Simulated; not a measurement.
## Electronic structure of SiO2 in real space

```xyz
12
Lattice="4.5802 0.0000 0.0000 0.0000 4.5802 0.0000 0.0000 0.0000 4.5802" Properties=species:S:1:pos:R:3 pbc="T T T"
Si    0.0000    0.0000    0.0000
Si    2.2901    2.2901    0.0000
Si    2.2901    0.0000    2.2901
Si    0.0000    2.2901    2.2901
O     1.1451    1.1451    1.1451
O     3.4352    3.4352    1.1451
O     3.4352    1.1451    3.4352
O     1.1451    3.4352    3.4352
O     3.4352    1.1451    1.1451
O     1.1451    3.4352    1.1451
O     1.1451    1.1451    3.4352
O     3.4352    3.4352    3.4352
```

Space group Fm-3m; a cell that goes back to a database of computed crystals (as listed there, or changed since), not necessarily the ambient phase.

All numbers below come from DFT PBE, scalar-relativistic, plane waves, PAW.

In a PAW calculation such maps are meaningful between the atoms, not at the nuclei.

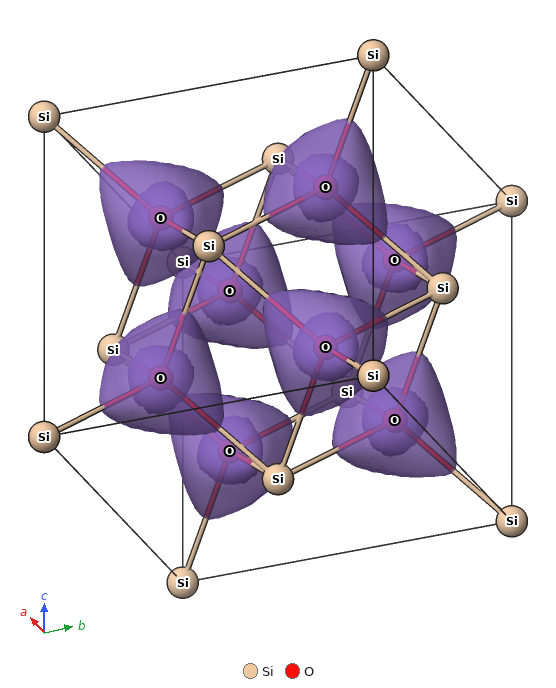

Figure 1. Isosurface of the ELF at 0.75 (purple), seen at an oblique angle. Core shells and regions of very low density are left out. Sticks mark near contacts.

Q: Where are the electrons localised?

A: The ELF exceeds this value in eight regions on O in which the atom's valence shell and bonds are merged, counted in one cell of 12 atoms. Any copies at cell faces, edges or corners count once. Along the contacts the grid gives the following. Si–O (1.98 Å): the ELF peaks at about 0.85 between the atoms.

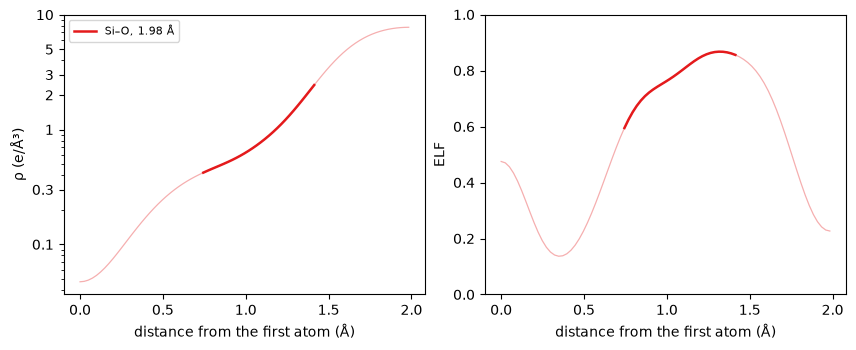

Figure 2. Valence electron density and ELF along straight lines between neighbouring atoms. Thin, pale parts lie inside the atomic spheres.

Q: What can be read from the curves?

A: Si–O (1.98 Å): ρ at the midpoint is about 0.62 e/Å³; the ELF peaks at about 0.85 between the atoms.

Q: Metal or insulator at this level of theory?

A: It is gapped, with a Kohn–Sham gap of 1.8 eV on the k-point mesh, an upper bound to the gap of this method.

A run of the PBE cell relaxation behind this (3 atoms in its input) took 1.9 s on one thread of Intel Xeon 6975P-C (Granite Rapids), with a peak memory of 0.33 GiB. Command: `dft run input.yaml --threads 1 --pin off --max-ram 2560MiB --backend cpu --events-out ev --progress --plain --runs-dir out`. The host was shared with other jobs. The program was a development build.
